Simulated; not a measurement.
FeSn15S32: several calculations on one system

**1. Relaxation**

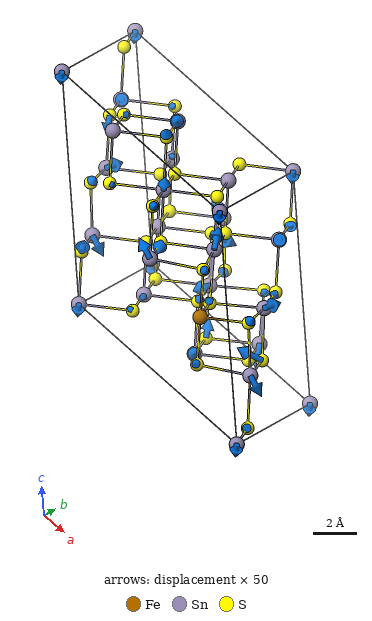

A relaxation of a defect cell of composition FeSn$_{15}$S$_{32}$ (cell charge +1). The starting structure is drawn; blue arrows show the displacements, magnified 50 times.

Style: ball-and-stick. Shown: the cell of the calculation, slightly off an axis.

Case: Fe on a Sn site (a), charge +1, atoms relaxed at the host's cell.

Level of theory: DFT PBE, scalar-relativistic, plane waves, PAW. Settings: plane-wave cutoff 420 eV; k-point mesh 2 × 2 × 2; occupations gaussian; smearing width 0.01 eV; mesh shifted by (0.5, 0.5, 0.5); collinear spin; atoms relaxed in a fixed cell; force threshold 0.025 eV/Å; at most 45 steps.

**What did the optimiser do to the structure, and how much energy did it gain?**

Over 1 accepted move (2 points after the start) the energy falls by 48.1 meV per cell of the calculation. Largest force component: 0.36 eV/Å at the start, 0.021 eV/Å at the end. The line search rejected the trial step at point 1 of the run, counted from 0. The largest moves, 0.031 Å, are those of S atoms. Largest moves by element: S 0.031 Å, Sn 0.025 Å. Fe stays in place. The lattice vectors keep their values. Some distances before and after: S–Sn 2.594 → 2.617 Å, S–Sn 2.609 → 2.592 Å, Fe–S 2.339 → 2.344 Å.

Limits of the set-up: the cell is charged, on a uniform background, and energies carry no finite-size correction.

**2. Relaxation**

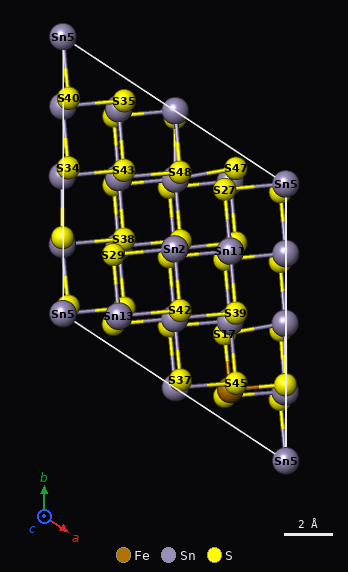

Starting structure of a defect cell of composition FeSn15S32 (cell charge −1). A ball-and-stick model of the cell of the calculation, seen along the c axis.

Case: Fe on a Sn site (a), charge -1, atoms relaxed at the host's cell.

All numbers below come from DFT PBE, scalar-relativistic, plane waves, PAW.

Set-up: plane-wave cutoff 420 eV; k-point mesh 2 × 2 × 2; occupations gaussian; smearing width 0.01 eV; mesh shifted by (0.5, 0.5, 0.5); collinear spin; atoms relaxed in a fixed cell; force threshold 0.025 eV/Å; at most 45 steps.

```
Fe Sn S
1.0
    -9.25781   -3.20700   -6.82768
    -1.85156    9.62100    6.82768
     9.25781    3.20700   -6.82768
Fe Sn S
1 15 32
Cartesian
  -3.7031 0.0000 -6.8277
  -5.5528 3.2151 -0.0076
  -7.3876 6.4464 0.0000
  -0.0420 -0.0021 -6.8388
  0.0061 0.0057 -13.6478
  -1.8703 3.1746 -6.8277
  -1.8423 3.2231 0.0000
  -3.7224 6.4514 -0.0111
  1.8455 3.2013 -6.8352
  -7.3642 0.0021 -6.8166
  0.0000 6.4140 -6.8277
  0.0000 6.4140 0.0000
  5.5547 3.2070 -6.8277
  -5.5355 3.1696 -6.8166
  1.8423 9.6049 0.0000
  -3.7050 6.4059 -6.8201
  -3.7042 1.9232 -5.4586
  -5.5640 5.3535 1.4721
  -5.3692 -0.9607 -5.4586
  -0.0120 2.1418 -5.3556
  -9.2342 -1.0604 -5.3481
  -1.8594 5.3250 -5.3500
  -1.8688 5.3693 1.4720
  -3.8919 8.6610 1.3355
  1.8524 5.3445 -5.3592
  -7.4166 2.1440 -5.3415
  0.0134 8.5687 -5.3500
  -0.0297 8.5548 1.4720
  5.5600 5.3539 -5.3560
  -5.5503 5.3202 -5.3481
  3.6981 2.1289 -5.3560
  -3.7037 8.5523 -5.3493
  -1.8465 1.0781 -1.4717
  5.5640 7.4745 -1.4721
  3.6978 10.6811 -1.4717
  1.8636 1.0652 -1.4721
  1.8279 1.0604 -8.3072
  0.0297 4.2732 -1.4720
  -0.0134 4.2593 -8.3054
  7.4054 10.6905 -1.4685
  -5.3659 0.9600 -8.1632
  3.7037 4.2757 -8.3061
  1.8688 7.4587 -1.4720
  -7.3984 4.2960 -1.4777
  -2.0370 0.9607 -8.1967
  -3.7075 4.3008 -1.4796
  -5.5536 7.6978 -1.3690
  -1.8412 7.4770 -1.4862
```

Predict the outcome.

The largest moves, 0.035 Å, are those of S18, S20, S34 and S36. S18 goes roughly along [−3 −3 −2]. By element the largest moves are S 0.035 Å, Sn 0.020 Å. Fe stays in place. The cell doesn't change. Near-neighbour distances that change, for instance: Sn3–S18 2.586 → 2.614 Å, Sn16–S34 2.600 → 2.572 Å, Fe1–S17 2.361 → 2.335 Å, Sn3–S19 2.608 → 2.582 Å. The energy falls by 68.2 meV per cell of the calculation in 3 geometry steps. The largest force component goes from 0.37 to 0.021 eV/Å.

History of the run:

```json
{"step": "0", "E − E(0), meV/atom": "0.00", "largest force component, eV/Å": "0.3736"}
{"step": "1", "E − E(0), meV/atom": "-0.50", "largest force component, eV/Å": "0.3430"}
{"step": "2", "E − E(0), meV/atom": "-1.38", "largest force component, eV/Å": "0.0616"}
{"step": "3", "E − E(0), meV/atom": "-1.42", "largest force component, eV/Å": "0.0206"}
```

Limits of the set-up: the cell is charged, on a uniform background, and energies carry no finite-size correction.

**3. Defect**

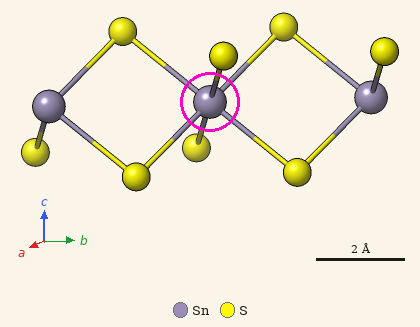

Perfect SnS2. A ball-and-stick model of the atoms within 5.4 Å of one point, in a slice 5.0 Å thick across the line of sight, seen slightly off an axis.

These are results of DFT PBE, scalar-relativistic, plane waves, PAW, not measurements. Settings: plane-wave cutoff 420 eV; k-point mesh 2 × 2 × 2; occupations gaussian; smearing width 0.01 eV; mesh shifted by (0.5, 0.5, 0.5); collinear spin. The cell is small and the k-mesh coarse, so the numbers are rough. A uniform background neutralises the charged cell. The axes drawn are those of the host's conventional cell.

A tin atom is replaced by iron at the ringed place, in charge state −1. The supercell has 48 sites, and the atoms are relaxed at the host's cell.

**Predict the relaxed surroundings of the defect.**

In the host the Sn atom has 6 S at 2.60 Å; the Fe atom ends with 6 S at 2.33 Å. Of the host's atoms, a sulfur atom moves furthest from its site, by 0.27 Å. The cell's net moment is 1.00 μB.

The relaxed defect, seen from the same direction:

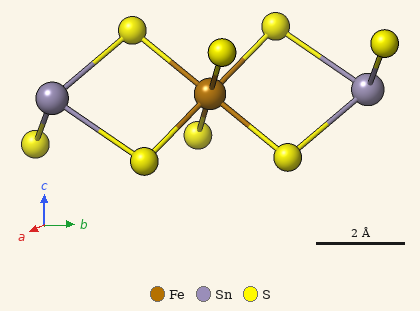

Limits of the set-up: without a dispersion correction the spacing of layers or molecules that only dispersion holds together is unreliable.

Wall time of the runs with 48 atoms in the input, where recorded: PBE single point, 53 s; PBE relaxation, 6.9 min. They ran on 4 threads of Arm Neoverse V1. Launch command: `dft run input.yaml --threads 4 --pin off --max-ram 6144MiB --backend cpu --events-out ev --progress --plain --runs-dir out`. Each time covers all that its run computed. The machines were shared, so the times are rough. The program was a development build.
